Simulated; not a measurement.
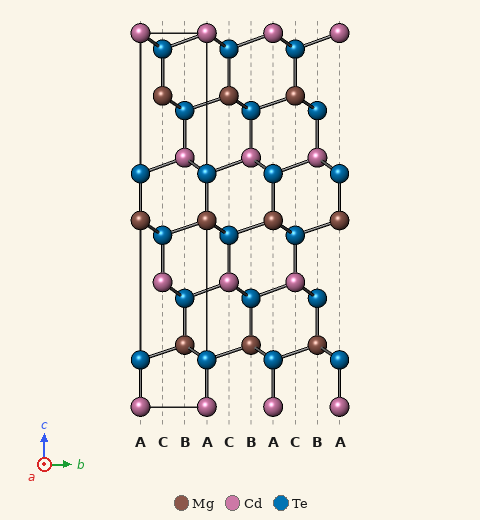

Projection along an edge of the hexagonal mesh, stacking direction c upwards. The dashed lines mark the three columns A (0, 0), B (1/3, 2/3) and C (2/3, 1/3). The sequence starts with the first layer at or above the cell's origin.

System MgCdTe2; source of the atomic positions: the end point of a relaxation with DFT, PBEsol, plane waves, PAW.

Read off the stacking sequence over one period.

Cd(A) – Te(A) – Mg(B) – Te(B) – Cd(C) – Te(C) – Mg(A) – Te(A) – Cd(B) – Te(B) – Mg(C) – Te(C) (twelve layers in 22.33 Å).

How are the Te layers alone stacked?

Te layers alone: ABCABC, the cubic close-packed type.

Which positions between or in the Te layers do the other atoms fill?

Mg: three tetrahedral sites; Cd: three tetrahedral sites, counted in one hexagonal cell.

Run time: the PBEsol relaxation behind this (4 atoms in its input) needed 36 s of wall time on 2 threads of Intel Xeon Platinum 8259CL (Skylake/Cascade Lake), with a peak memory of 0.61 GiB. The host was shared, so the time is rough. The program was a development build.
